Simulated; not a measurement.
# What a change does: single-point calculation on AlRu

System: AlRu (Pm-3m, 2 atoms in the cell).
Method of the first run: DFT PBE, scalar-relativistic, plane waves, PAW, no spin polarisation.

The structure derives from an entry of the Crystallography Open Database. Text and figures count atoms from 1; the logs count them from 0 in places.

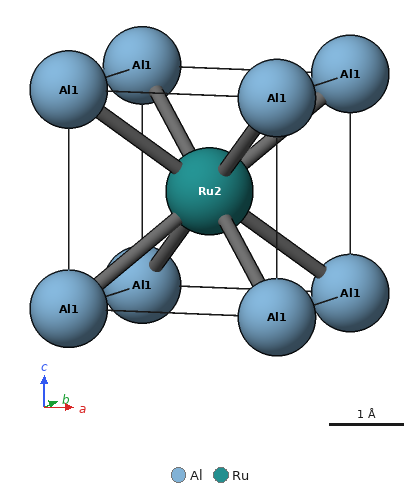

Figure 1. The structure (ball-and-stick view of the cell of the calculation, seen slightly off an axis; atoms are numbered from 1 in the order of the input). Near neighbours in the crystal (not all of them lie inside the picture): Al has 8 Ru at 2.59 Å; Ru has 8 Al at 2.59 Å.

## Input file, the first run
```yaml
crystal:
  lattice:
    - [2.9916, 0.0, 0.0]
    - [0.0, 2.9916, 0.0]
    - [0.0, 0.0, 2.9916]
  atoms:
    - { symbol: Al, position: [0.0, 0.0, 0.0] }
    - { symbol: Ru, position: [0.5, 0.5, 0.5] }
basis:
  ecutwfc: 420
kpoints:
  mp_grid: { grid: [18, 18, 18] }
hamiltonian:
  xc: pbe
scf:
  occupations: { method: gaussian, width: 0.15 }
output:
  forces: true
  stress: true
  eigenvalues: true
```

Launched with:
```bash
dft run input.yaml --threads 1 --pin off --max-ram 2560MiB --backend cpu --events-out ev --progress --plain --runs-dir out
```

Hardware: 1 thread of Intel Xeon @ 2.70GHz, 189 GiB of memory available, shared host.

## Output, shortened to warnings, some set-up lines, iterations and results (the first run)
```
Basis set: ecut = 420 eV, 485 PW (Γ), exchange–correlation on 40×40×40 points (8 copies of the dense FFT grid, shifted against one another)
Symmetry: 48 space group operations
k-points: 220 of 5832
Initial density: superposition of atomic densities (neutral atoms: chi_scale 0, normalization atom), corrected by the library's trained network
[...]
SCF iter   1: F=—  HF=-6417.476204 eV  |F-HF|=—  |Δ(HF+E_count)|=         —  Δρ=3.69e-3  dr2=3.83e-3  ethr=1.77e-3  ⟨swp⟩=5.0  Hψ=15029  notcnv=0
SCF iter   2: F=—  HF=-6417.475788 eV  |F-HF|=—  |Δ(HF+E_count)|=   4.16e-4  Δρ=2.25e-3  dr2=1.64e-3  ethr=2.02e-5  ⟨swp⟩=2.1  Hψ=5201  notcnv=0
SCF iter   3: F=—  HF=-6417.475476 eV  |F-HF|=—  |Δ(HF+E_count)|=   3.13e-4  Δρ=2.85e-4  dr2=1.53e-5  ethr=8.65e-6  ⟨swp⟩=2.0  Hψ=3879  notcnv=0
SCF iter   4: F=—  HF=-6417.475369 eV  |F-HF|=—  |Δ(HF+E_count)|=   1.06e-4  Δρ=8.96e-5  dr2=1.24e-6  ethr=8.07e-8  ⟨swp⟩=2.1  Hψ=4086  notcnv=0
SCF iter   5: F=-6417.475369 eV  HF=-6417.475369 eV  |F-HF|=6.18e-9  |Δ(HF+E_count)|=   7.02e-8  Δρ=1.31e-5  dr2=1.31e-8  ethr=6.50e-9  ⟨swp⟩=2.2  Hψ=4894  notcnv=0
SCF iter   6: F=-6417.475369 eV  HF=-6417.475369 eV  |F-HF|=7.55e-11  |Δ(HF+E_count)|=   2.69e-9  Δρ=2.39e-6  dr2=3.36e-10  ethr=6.91e-11  ⟨swp⟩=2.9  Hψ=9868  notcnv=0
SCF 1 converged in 6 iterations: F = -6417.475369 eV  dr2 = 3.36e-10
SCF converged after 6 iterations
Free energy (F): -6417.475369 eV
Harris-Foulkes:  -6417.475369 eV  (|F-HF|=7.55e-11)
Internal energy: -6417.458091 eV  (E = F + TS)
E sigma→0 (E₀):  -6417.466730 eV
Entropy (-TS):   -0.017278 eV (-8.639 meV/atom)
Fermi energy:    16.113528 eV
--- Per-component energies (eV) ---
  E_band       = -119.839344
  E_kinetic    = 543.288766
  E_local      = -1798.027025  (includes V_loc(G=0)·N_el)
  E_nonlocal   = 354.628737
  E_hartree    = 638.957228
  E_xc         = -232.255426
  E_vxc        = -270.765528  (∫ρ·V_xc dr)
  E_paw        = -3929.226422  (= ΣΔE_a)
  E_vpaw       = -226.878547  (= ΣTr[D̂ρ^β])
  E_aug_tail   = -0.000174  (compensation charges beyond the density's cutoff)
  E_ewald      = -1994.823776
  E_smearing   = -0.017278  (= −TS)
  E_closure    = -0.000000  (closes the sum)
  Σ components = -6417.475369   (vs F -6417.475369, Δ=0.00e0)
--- Forces (eV/Å), atoms counted from 1 ---
  atom   1  Al    -0.00000000     0.00000000    -0.00000000
  atom   2  Ru     0.00000000    -0.00000000     0.00000000
  max |Σ_I F_I| component: 7.16e-29 eV/Å
--- Stress (GPa, compression-positive) ---
        2.576122       0.000000       0.000000
       -0.000000       2.576122       0.000000
        0.000000       0.000000       2.576122
  P = ⅓ Tr σ = 2.5761 GPa (25.761 kbar)
```

The input of the second run differs as follows (lines with − go, lines with + come):
```diff
-    - { symbol: Al, position: [0.0, 0.0, 0.0] }
-    - { symbol: Ru, position: [0.5, 0.5, 0.5] }
+    - { symbol: Al, position: [0.0, 0.0, 0.0], spin: 2.0 }
+    - { symbol: Ru, position: [0.5, 0.5, 0.5], spin: 3.0 }
+  hubbard: { sites: [{ species: Ru, l: d, u_eff: 6.0 }], double_counting: amf }
+  convergence: { dr2_threshold: 1.0e-08 }
+magnetization:
+  spin_polarized: true
```

Predict how the results change.

The total energies belong to different models, so their difference says nothing on which is more stable or more accurate. The pressure goes from 2.58 to 5.35 GPa. With spin allowed, the absolute moment of the cell comes to 0.00 μB. The SCF takes 18 iterations against 6. On the same kind of shared host the second run took about 4.1 times as long. The two runs start from different initial densities, which also moves the count.

## Output, shortened to warnings, some set-up lines, iterations and results (the second run)
```
Warning: output.stress: scf.convergence.dr2_threshold = 1e-8 eV is looser than the 2e-10 eV advised for a printed stress (1e-10 eV for each atom of the cell: 2). What an SCF threshold leaves in a stress goes as its square root, and in the free energy as the threshold itself, and one threshold admits the most on a small cell: of the crystals measured, under no hybrid functional and no lock of the …
WARN: the starting moments were not kept: the SCF closed with an absolute magnetisation of 2.0e-6 μB, where they sum to 5 μB in size (2 sites). That is at most 0.1 of that sum. Measured as dr2_m measures the in/out step, that magnetisation stands 5.8e-13 eV from none, at or under the dr2_threshold of 1.0e-8 eV: it is no larger than a step whose dr2_m would equal this threshold. The system may …
Basis set: ecut = 420 eV, 485 PW (Γ), exchange–correlation on 40×40×40 points (8 copies of the dense FFT grid, shifted against one another)
Symmetry: 48 space group operations
k-points: 220 of 5832
Initial density: superposition of atomic densities (chi_scale 0.1, normalization cell)
[...]
SCF iter   1: F=—  HF=-6415.992382 eV  |F-HF|=—  |Δ(HF+E_count)|=         —  Δρ=1.65e-1 (↑1.65e-1 ↓9.79e-2)  dr2=2.79e0  dr2_m=3.93e0  M=0.908 μB ∫|m|=0.908 μB  β_m=0.30  …
SCF iter   2: F=—  HF=-6416.584683 eV  |F-HF|=—  |Δ(HF+E_count)|=   5.92e-1  Δρ=1.10e-1 (↑1.10e-1 ↓7.77e-2)  dr2=7.42e-1  dr2_m=2.05e0  M=0.781 μB ∫|m|=0.781 μB  β_m=0.30  …
SCF iter   3: F=—  HF=-6416.945555 eV  |F-HF|=—  |Δ(HF+E_count)|=   3.61e-1  Δρ=6.87e-2 (↑6.70e-2 ↓6.87e-2)  dr2=4.23e-2  dr2_m=1.11e0  M=0.659 μB ∫|m|=0.660 μB  β_m=0.30  …
SCF iter   4: F=—  HF=-6417.241492 eV  |F-HF|=—  |Δ(HF+E_count)|=   2.96e-1  Δρ=5.20e-2 (↑5.20e-2 ↓4.95e-2)  dr2=6.89e-3  dr2_m=6.30e-1  M=0.552 μB ∫|m|=0.552 μB  β_m=0.30  …
SCF iter   5: F=—  HF=-6417.410536 eV  |F-HF|=—  |Δ(HF+E_count)|=   1.69e-1  Δρ=3.91e-2 (↑3.81e-2 ↓3.91e-2)  dr2=1.93e-3  dr2_m=3.64e-1  M=0.465 μB ∫|m|=0.466 μB  β_m=0.30  …
[... 9 lines ...]
SCF iter  15: F=—  HF=-6417.716411 eV  |F-HF|=—  |Δ(HF+E_count)|=   2.32e-6  Δρ=3.77e-5 (↑1.97e-5 ↓3.77e-5)  dr2=9.81e-8  dr2_m=1.95e-7  M=-0.000 μB ∫|m|=0.000 μB  β_m=0.95  …
SCF iter  16: F=—  HF=-6417.716411 eV  |F-HF|=—  |Δ(HF+E_count)|=   3.57e-7  Δρ=1.07e-5 (↑6.55e-6 ↓1.07e-5)  dr2=1.01e-8  dr2_m=1.41e-8  M=-0.000 μB ∫|m|=0.000 μB  β_m=0.95  …
SCF iter  17: F=-6417.716411 eV  HF=-6417.716411 eV  |F-HF|=4.18e-10  |Δ(HF+E_count)|=   3.68e-8  Δρ=1.19e-6 (↑8.72e-7 ↓1.19e-6)  dr2=2.84e-10  dr2_m=1.03e-10  M=-0.000 μB …
SCF iter  18: F=-6417.716411 eV  HF=-6417.716411 eV  |F-HF|=2.91e-11  |Δ(HF+E_count)|=  9.44e-10  Δρ=2.29e-7 (↑2.08e-7 ↓2.29e-7)  dr2=8.70e-12  dr2_m=3.90e-12  M=-0.000 μB …
SCF 1 converged in 18 iterations: F = -6417.716411 eV  dr2 = 8.70e-12
WARN: the starting moments were not kept: the SCF closed with an absolute magnetisation of 2.0e-6 μB, where they sum to 5 μB in size (2 sites). That is at most 0.1 of that sum. Measured as dr2_m measures the in/out step, that magnetisation stands 5.8e-13 eV from none, at or under the dr2_threshold …
SCF converged after 18 iterations
Magnetization: -0.0000 μB (9.5000 up, 9.5000 down)
Absolute magnetization: 0.0000 μB (∫|ρ↑−ρ↓|, with the PAW one-centre terms)
Spin contamination: 0.0000 ħ² per cell (⟨S²⟩ above its minimum at these occupations)
Per-site moments (μB) at R_I (Å): [(-6.068973487479219e-7, 1.0687056591591297), (7.211094337705325e-7, 1.0687056591591297)]
Free energy (F): -6417.716411 eV
Harris-Foulkes:  -6417.716411 eV  (|F-HF|=2.91e-11)
Internal energy: -6417.704982 eV  (E = F + TS)
E sigma→0 (E₀):  -6417.710697 eV
Entropy (-TS):   -0.011429 eV (-5.715 meV/atom)
Fermi energy:    15.968395 eV
--- Per-component energies (eV) ---
  E_band       = -119.775524
  E_kinetic    = 543.925102
  E_local      = -1799.400580  (includes V_loc(G=0)·N_el)
  E_nonlocal   = 354.994595
  E_hartree    = 639.931266
  E_xc         = -232.364228
  E_vxc        = -270.903838  (∫ρ·V_xc dr)
  E_hubbard    = -0.548180  (on-site DFT+U / exact-exchange correction)
[...]
```

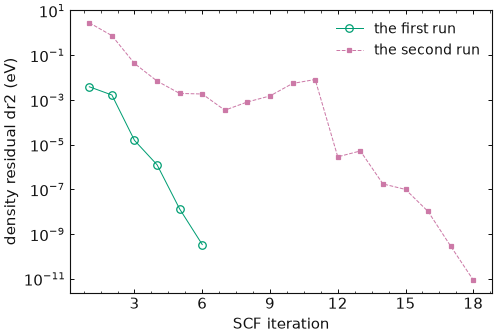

Figure 2. Convergence of the two runs: density residual dr2 against the SCF iteration. The first run takes 6 iterations in all, and the second run takes 18.

## The two runs side by side

| quantity | the first run | the second run |
| --- | --- | --- |
| outcome | converged | converged |
| free energy per atom (eV) | −3208.7377 | −3208.8582 |
| energy per atom, smearing taken to zero (eV) | −3208.7334 | −3208.8553 |
| gap on the mesh (eV) | 0.00 | 0.00 |
| pressure (GPa) | 2.58 | 5.35 |
| largest force (eV/Å) | 0.000 | 0.000 |
| SCF iterations | 6 | 18 |
| irreducible k-points | 220 | 220 |
| plane waves at Γ | 485 | 485 |
| net moment of the cell (μB) | – | 0.00 |
| absolute moment of the cell (μB) | – | 0.00 |
| wall time (shared host) | 4.8 s | 20 s |

For the second run: Warnings: some starting moments were not kept; the SCF threshold is looser than advised for the printed stress. The cell is under a pressure of 5.3 GPa at this level, so it is not at its equilibrium volume.
